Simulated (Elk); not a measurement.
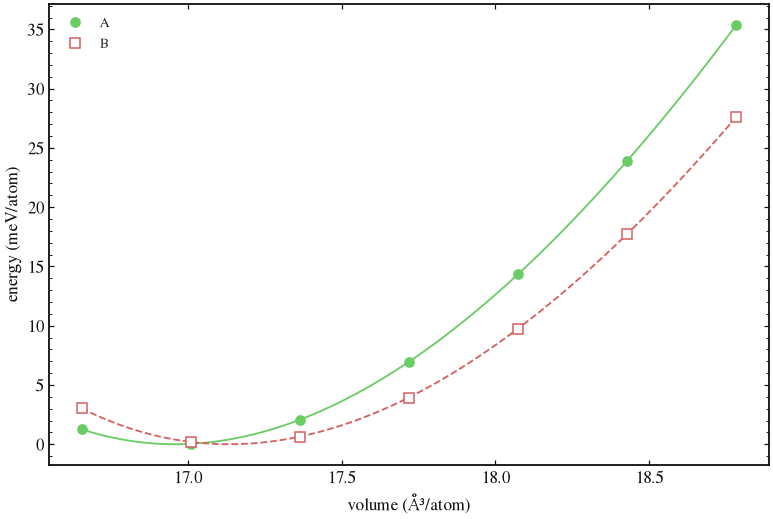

The figure compares two calculations of the energy against volume, each curve from its own zero. The first is for Ga, space group I4/mmm (No. 139).

The cell holds 1 atom.

Computed with Elk 11.2.3 (patched build): all-electron LAPW DFT, no spin polarisation; energies at scaled volumes of the given cell, shape and fractions fixed, counted from the fit's minimum, third-order Birch-Murnaghan fit. Level: PBEsol with D3.

| setting | value |
| --- | --- |
| k mesh | 13×13×13 |
| occupations | Fermi–Dirac |
| smearing width | 0.05 eV |
| potentials | APW+lo converged |
| program settings | rgkmax 10 |

In the second, the level changes from PBEsol with D3 to PBEsol with D4.

> Which of A and B is the second calculation, and what did the change do?

A. The equilibrium volume falls from 17.13 to 16.96 Å³/atom (−1.0 %) and the bulk modulus rises from 68.2 to 71.9 GPa (+5.4 %).

For both, limits of the calculation: the atomic fractions, and in a volume scan the shape, are frozen while scaling, which makes layered, chain and framework solids too stiff.

V0 and the bulk modulus come from third-order Birch–Murnaghan fits.

The PBEsol+D3 equation of state behind this took 3.8 min on 4 threads of Arm Neoverse N1. The host was shared with other jobs.
